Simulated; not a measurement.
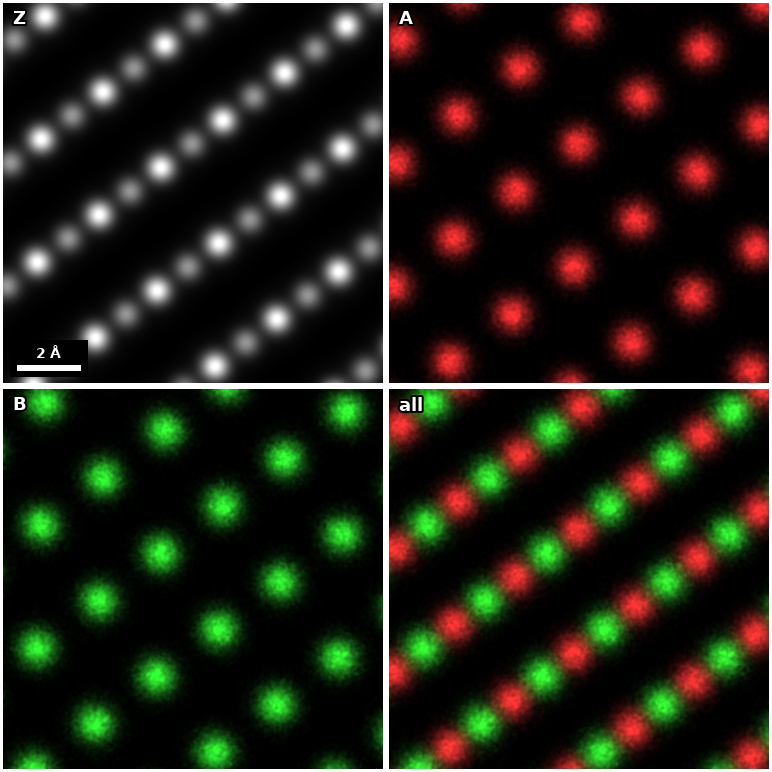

CsAu (Pm-3m, No. 221) along [211]. Panel Z: Simulation: incoherent imaging, intensity Z^1.6 per atom, probe width 0.69 Å, thin sample. The probe carries 25 % of its weight in a tail 2.5 times as wide. The other panels are simulated element maps (the number of atoms of one element along the beam, blurred by 0.9 Å, with counting noise; each on its own scale, no channelling); the last overlays them. Structure: a calculation's input that goes back to an entry of the Crystallography Open Database (an earlier step may have relaxed or displaced it).

```
Cs Au
1.0
     4.25800    0.00000    0.00000
     0.00000    4.25800    0.00000
     0.00000    0.00000    4.25800
Cs Au
1 1
Direct
  0.50000 0.50000 0.50000
  0.00000 0.00000 0.00000
```

Question: Which element does each lettered map show?

Answer: A: Cs, B: Au. The projected cell (2.46 × 3.01 Å, 90°) holds 2 columns: 1 of Cs and 1 of Au. No column is shared by two of the mapped elements.

Timing: a run of the LDA single point behind this (2 atoms in its input) took 3.9 s (wall time) on one thread of Arm Neoverse V1, with a peak memory of 0.34 GiB. The host was shared, so the time is rough. The program was a development build.
